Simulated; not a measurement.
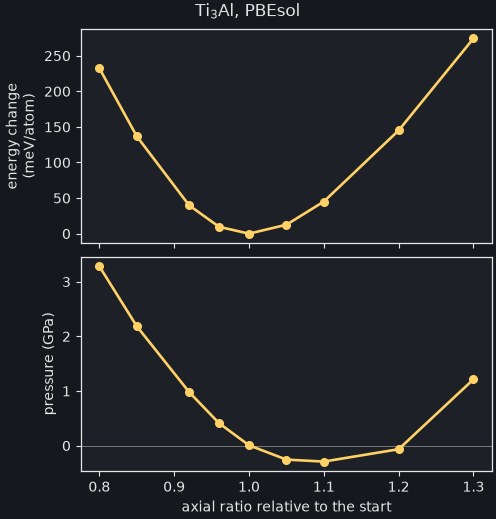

The figure shows the energy change and pressure against relative axial ratio for Ti₃Al, space group P-6m2 (No. 187).

Structure:
```xyz
4
Lattice="2.8958 0.0000 0.0000 -1.4479 2.5078 0.0000 0.0000 0.0000 9.1394" Properties=species:S:1:pos:R:3 pbc="T T T"
Ti    1.4479    0.8359    0.0000
Ti    0.0000    1.6719    6.8653
Ti    0.0000    1.6719    2.2741
Al    1.4479    0.8359    4.5697
```

Calculation: deformation of a crystal at fixed volume, lengths along the axis scaled against those across it, fractional coordinates fixed, by plane-wave density functional theory with PAW datasets, free energies less that of the undisturbed cell, pressure positive in compression; scalar-relativistic. Level: PBEsol, no spin polarisation.

- wave cutoff: 420 eV
- k mesh: 24×24×6
- occupations: Gaussian
- smearing width: 0.15 eV
- k shift: (0, 0, 0) (mesh steps)
- start: relaxed
- path: axial
- axis direction: (0, 0, 1) (Cartesian unit vector)

### Where is the energy change lowest, and are there other minima?

The lowest computed point is at relative axial ratio 1.00 (0 meV/atom), and no other minimum shows.

### How does the pressure vary with relative axial ratio?

It goes from 3.281 GPa at relative axial ratio 0.80 to 1.213 GPa at 1.30, not monotonically, with a low of −0.292 GPa at 1.10, and changes sign near 1.00 and 1.21.

Note: the atomic fractions, and in a volume scan the shape, are frozen while scaling, which makes layered, chain and framework solids too stiff.

The computed values:

| axial ratio relative to the start | energy change (meV/atom) | pressure (GPa) |
| --- | --- | --- |
| 0.80 | 232 | 3.281 |
| 0.85 | 137 | 2.185 |
| 0.92 | 40 | 0.980 |
| 0.96 | 10 | 0.410 |
| 1.00 | 0 | 0.006 |
| 1.05 | 13 | −0.256 |
| 1.10 | 45 | −0.292 |
| 1.20 | 145 | −0.066 |
| 1.30 | 274 | 1.213 |

Timing: 9 of the runs behind this (PBEsol single point; inputs of 4 atoms) took 18 to 25 s of wall time each (median 20 s), on one thread of Intel Xeon Platinum 8488C (Sapphire Rapids). Launch command: `dft run input.yaml --threads 1 --pin off --max-ram 2560MiB --backend cpu --events-out ev --progress --plain --runs-dir out`. The hosts were shared, so the times are rough. The program was a development build.
